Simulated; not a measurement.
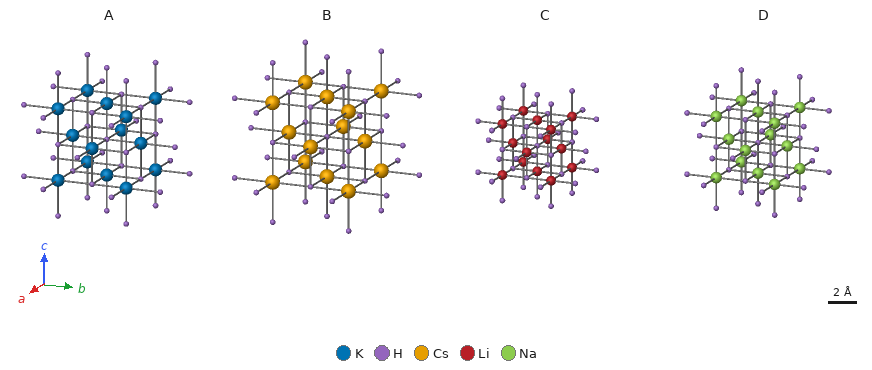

One structure type (space group Fm-3m for the parent) with different elements on its sites, each relaxed in cell and atoms to zero pressure (within 0.1 GPa). A ball-and-stick model of the conventional cell (4 times the calculation's cell), seen slightly off an axis. Lengths and directions refer to the drawn axes.

The calculation used DFT LDA, scalar-relativistic, plane waves, PAW. (plane-wave cutoff 420 eV; occupations gaussian; smearing width 0.02 eV; no spin polarisation) The k-mesh is chosen for each cell (8×8×8, 10×10×10).

Give the formulas, and rank the crystals by volume per atom, smallest first.

Answer. C = LiH (7.5 Å³), D = NaH (12.9 Å³), A = KH (20.6 Å³), B = CsH (28.4 Å³).

Time and hardware: 4 of the runs behind this (LDA cell relaxation; inputs of 2 atoms) took 1.1 to 2.5 s of wall time each, on one thread of Arm Neoverse V1. The hosts were shared, so the times are rough. The program was a development build.
